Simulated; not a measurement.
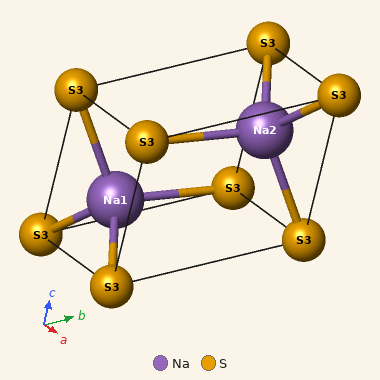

The system is Na₂S (Fm-3m, No. 225; 3 atoms in the cell); the picture shows the reference structure. The cell is strained homogeneously, by one strain along x and y and another along z, with fractional coordinates fixed (x, y and z along the cube axes). The first coordinate is: strain along x and y; the second: strain along z. The grid has 5 × 5 points. At 2 points there is no value. Points are written as (first, second). Energies are in meV/atom, from the lowest grid point. The reference cell is the one listed in the database, not relaxed at this level. Method: DFT PBEsol, scalar-relativistic, plane waves, PAW. Settings: cutoff 420 eV, k-mesh 8×8×8, gaussian smearing 0.05 eV, no spin polarisation.

Its coordinates:

```yaml
crystal:
  lattice:
    - [0.00000, 3.26300, 3.26300]
    - [3.26300, 0.00000, 3.26300]
    - [3.26300, 3.26300, 0.00000]
  atoms:
    - { symbol: Na, position: [0.25000, 0.25000, 0.25000] }
    - { symbol: Na, position: [0.75000, 0.75000, 0.75000] }
    - { symbol: S, position: [0.00000, 0.00000, 0.00000] }
```

Range: strain along x and y from −8 to 8 %; strain along z from −8 to 8 %.

Predict the map.

Answer. The lowest grid point is at (0 %, 0 %). No other kind of well shows on this grid. The highest grid point, (−8 %, −8 %), lies 145 meV/atom above the lowest. Round the minimum the valley is somewhat tilted: raising strain along x and y shifts the best value of strain along z downwards (coupling k₁₂/√(k₁₁k₂₂) about 0.4). The gap on the k-mesh is 2.4 eV at the lowest point and runs from 1.7 to 3.3 eV over the map.

| strain along z ↓, strain along x and y → | −8 | −4 | 0 | 4 | 8 |
| --- | --- | --- | --- | --- | --- |
| 8 | 63 | 27 | 27 | 54 | 103 |
| 4 | 58 | 14 | 8 | – | 78 |
| 0 | 69 | 14 | 0 | 19 | 62 |
| −4 | 97 | 28 | 5 | – | 56 |
| −8 | 145 | 59 | 23 | 27 | 61 |

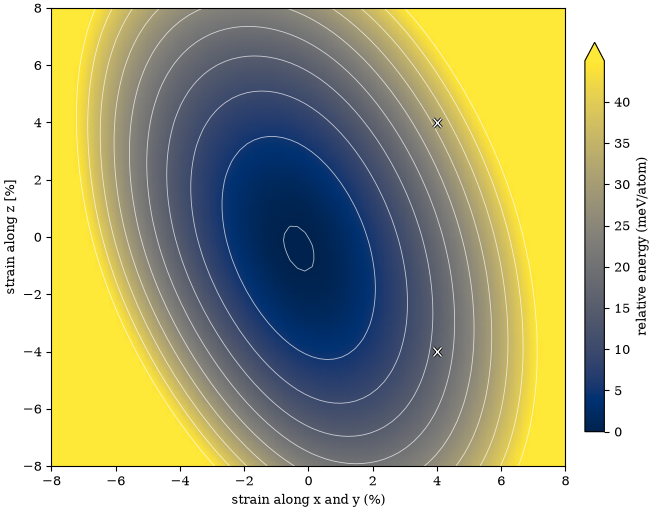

Drawn: a smooth colour map with a few white contour lines, crosses at grid points without a value, one colour for all values above the top of the scale. Between grid points the surface is interpolated.
